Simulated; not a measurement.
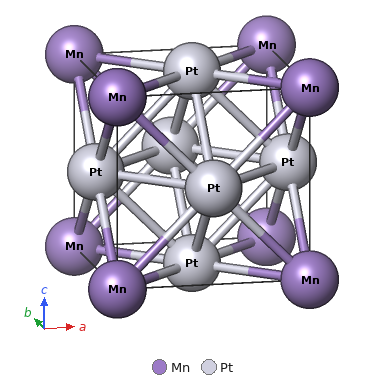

System: MnPt₃, space group Pm-3m (No. 221). The picture shows the cell.

Starting cell:
```yaml
crystal:
  lattice:
    - [3.89700, 0.00000, 0.00000]
    - [0.00000, 3.89700, 0.00000]
    - [0.00000, 0.00000, 3.89700]
  atoms:
    - { symbol: Mn, position: [0.00000, 0.00000, 0.00000] }
    - { symbol: Pt, position: [0.00000, 0.50000, 0.50000] }
    - { symbol: Pt, position: [0.50000, 0.00000, 0.50000] }
    - { symbol: Pt, position: [0.50000, 0.50000, 0.00000] }
```

Method: several magnetic starts of one crystal ranked at fixed atoms, signs over the magnetic atoms (u up, d down); plane-wave DFT of a periodic cell. Level: r2SCAN.

```tsv
setting	value
cell charge	0 e
exact exchange fraction	0
dispersion correction	none
potentials	PAW default
wave cutoff	500 eV
k mesh	12x12x12
occupation rule	Gaussian
occupation width	0.1 eV
```

What does the calculation give for the energy above the lowest of each magnetic start? The cases: non-magnetic; ferromagnetic.

Among these starts the lowest is ferromagnetic; non-magnetic is 689 meV/atom higher.

```
magnetic start  energy above the lowest (meV/atom)  largest site moment (μB)    final order
  non-magnetic                                 689                     0.000   non-magnetic
 ferromagnetic                                   0                     4.039  ferromagnetic
```

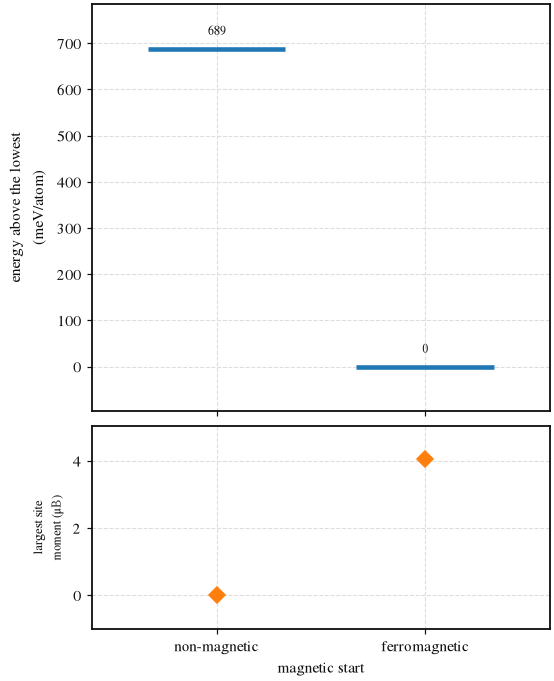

Note: not tested for a lower state; the state may not be the lowest.

Run times: of two timed runs behind this (r2SCAN single point; inputs of 4 atoms), the shorter took 30 s of wall time and the longer 1.8 min, on one thread of Arm Neoverse V1. Launch command: `dft run input.yaml --threads 1 --pin off --max-ram 2560MiB --backend cpu --events-out ev --progress --plain --runs-dir out`. The hosts were shared, and the program was a development build.
